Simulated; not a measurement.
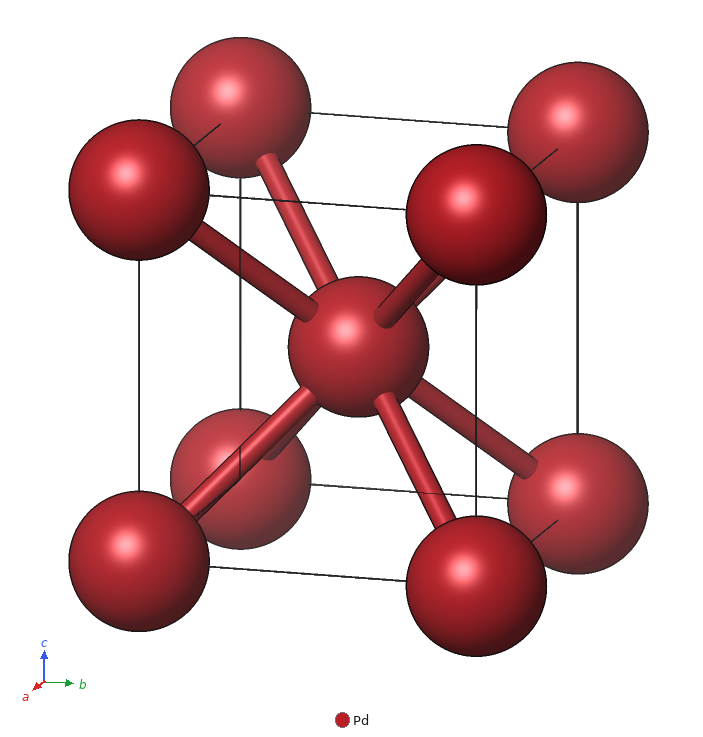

Drawn in the ball-and-stick manner and seen slightly off an axis. The lines enclose the conventional unit cell; boundary atoms appear with their images. Cell: a = 2.893 Å, b = 2.893 Å, c = 3.145 Å, α = 90.00°, β = 90.00°, γ = 90.00°.

Describe the crystal.

- The element is palladium.
- The symmetry is that of I4/mmm (No. 139), on a body-centred tetragonal lattice.
- The cell holds two atoms.
- Counting atoms within bonding range gives coordination numbers of Pd 8. Some metal-metal contacts may not be counted.

The structure comes from a structure listed in the Materials Project. The cell was then strained or its atoms displaced on purpose. A calculation with the program used it as input.

At this level of theory the cell isn't at rest (compressed, at 22 GPa), so its distances can differ from those at equilibrium, the more so the softer the solid.

The LDA single point behind this took 8.3 s of wall time on one thread (processor not recorded). The program was a development build.
